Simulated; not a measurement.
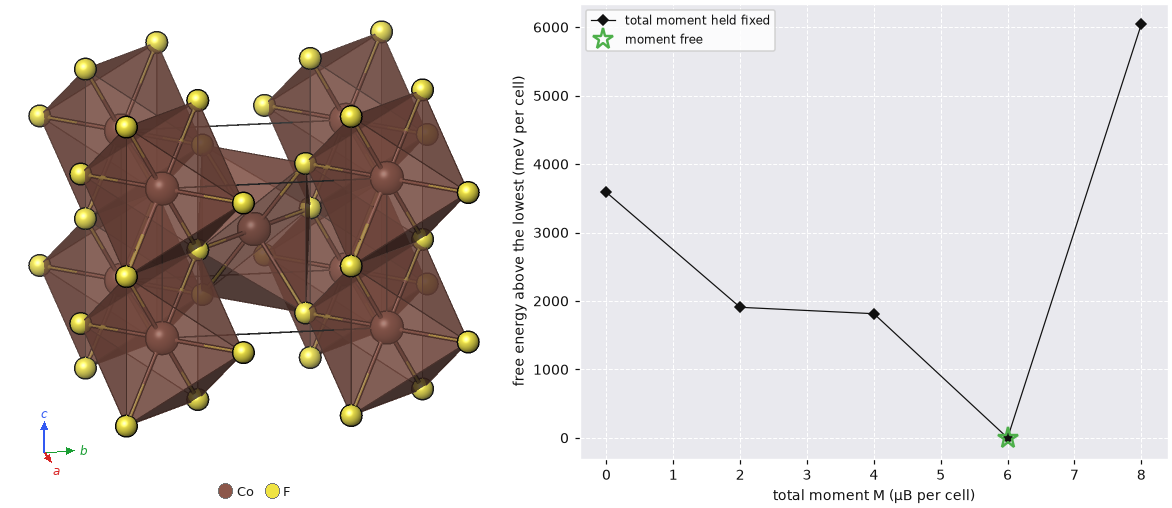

Beside the plot: the structure in its conventional cell.

Fixed-spin-moment scan.
System: CoF₂ (P4_2/mnm, 6 atoms in the cell).
Method: DFT, r2SCAN, PAW, plane waves, scalar-relativistic; cutoff 500 eV, 4×4×6 k-mesh, Gaussian smearing of 0.05 eV, collinear spins.

> What does the curve say about the magnetic state?

Among the held moments the energy is lowest at M = 6 μB. The best free run ends at M = 6.0 μB, at or below every held value. Antiparallel orders weren't tried, and these are the states found from these starts; lower ones may exist.

> How far does the point at M = 0 lie above the minimum?

About 3600 meV per cell. That run is non-magnetic, so this is the energy of forming the moments, not the difference to an antiparallel order, which the scan doesn't reach.

Timing: 7 timed runs behind this (inputs of 6 atoms) took 5.9 to 94 s of wall time each (median 17 s), on 2 threads (processor not recorded). The program was a development build.
